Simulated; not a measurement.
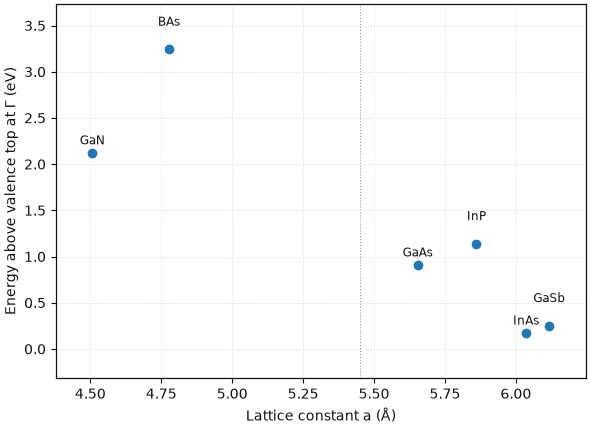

Lowest conduction level at Γ, counted from the valence-band top at Γ, for seven zincblende crystals against the lattice constant, each in its database cell. All by the program with r2SCAN, with spin-orbit coupling, no moments; potentials: built-in PAW.

```
compound  a (Å)  k mesh  Γ (eV)  smallest gap found (eV)
     GaN  4.507   7×7×7    2.12                     2.12
     BAs  4.777   7×7×7    3.24                     1.30
    GaAs  5.654   8×8×8    0.91                     0.91
     InP  5.861   8×8×8    1.14                     1.14
    InAs  6.036   6×6×6    0.17                     0.17
    GaSb  6.118   6×6×6    0.25                     0.25
```

GaP (a = 5.451 Å, dotted line) is left out. Estimate its value at Γ.

Answer. A straight line through the other values at Γ gives 1.37 eV. The run gives 2.34 eV at Γ, so the line misses by 0.97 eV: a straight line in the lattice constant doesn't capture this level.

Does the value at Γ follow the lattice constant?

Answer. Loosely: it tends to fall by about 1.6 eV per Å (correlation −0.84). More than one element changes from compound to compound, so size isn't the only cause. The lowest value is 0.17 eV (InAs) and the highest 3.24 eV (BAs).

The PAW data sets were made with another functional. LDA, GGA and most meta-GGA functionals understate gaps. The usual form of GaN is wurtzite. GaP: measured GaP has its conduction bottom near X; the order of its valleys hangs on the functional and the volume. The cells are as the databases list them, so they lie at different pressures for this functional. In BAs and GaP the smallest gap lies off the points plotted.

Cost: 7 timed runs behind this (inputs of 2 atoms) needed 16 to 46 s of wall time each (median 32 s), on 1 to 2 threads of various AMD EPYC, Arm Neoverse and Intel Xeon processors. Launch command of the longest: `dft run input.yaml --threads 2 --pin off --max-ram 5632MiB --backend cpu --events-out ev --progress --plain --runs-dir out`. The hosts were shared, and the program was a development build.
